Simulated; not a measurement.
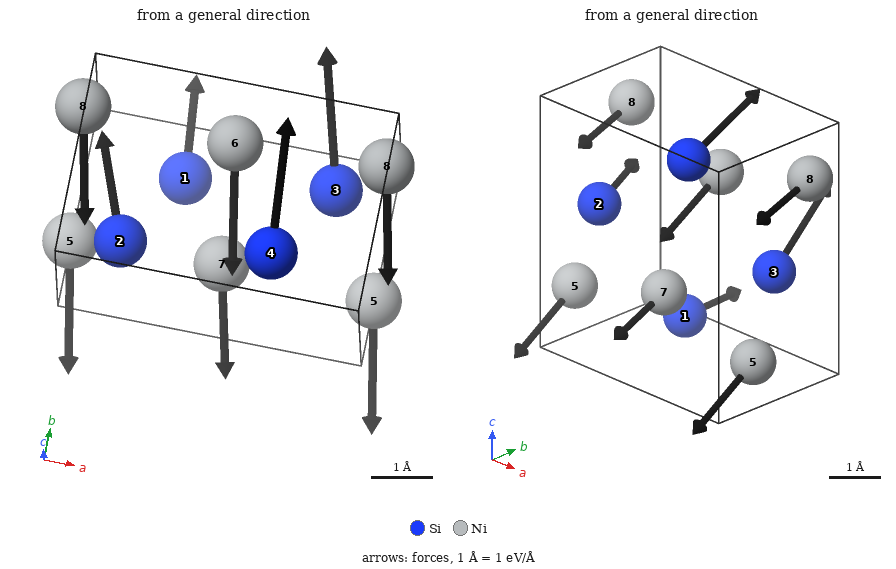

The image is a spheres-only drawing of a crystal, viewed from two general directions. The parallelepiped is the simulation cell. The arrows are the computed forces on the atoms.

System: SiNi. The calculation: unnamed code, DFT PBEsol, scalar-relativistic, plane waves, PAW, with E_cut = 420 eV, Brillouin-zone sampling on an 8×10×6 mesh, Gaussian smearing of 0.15 eV, no spin polarisation (a spin-restricted run, not always the ground state).

> Would an optimiser stop at this geometry?

No. The atoms still feel forces of up to about 2.1 eV/Å, far above a usual threshold of 0.01 to 0.03 eV/Å.

> What is the average force on each element?

Mean magnitudes: about Si 1.7 eV/Å, Ni 1.7 eV/Å.

The structure was taken from a measured structure from the Crystallography Open Database. The cell was then strained or its atoms displaced on purpose. A calculation with the program used it as input.

Cost: the PBEsol single point behind this (8 atoms in its input) took 78 s (wall time) on 2 threads of Arm Neoverse V1, with a peak memory of 0.99 GiB. The host was shared, and the program was a development build.
